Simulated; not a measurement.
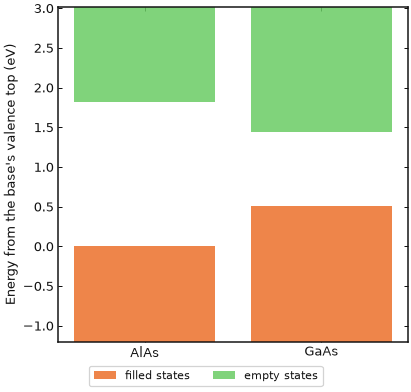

Band line-up at the interface of AlAs(111) with a film of GaAs(111) strained to its plane (in-plane strains 0.2 and 0.2 %); bulk band edges are aligned through the mean electrostatic potential of the relaxed stack. DFT r2SCAN, scalar-relativistic, plane waves, PAW.

What are the offsets and the type of line-up?

Going from AlAs to GaAs, the valence top moves by 0.52 eV and the conduction bottom by −0.38 eV. The line-up is type I (straddling): both edges of GaAs lie inside the gap of AlAs, so electrons and holes both collect in GaAs.

What are the two gaps?

The gap of AlAs is 1.81 eV and that of the strained GaAs 0.92 eV.

Semilocal gaps are too small, which bears most on the conduction side.
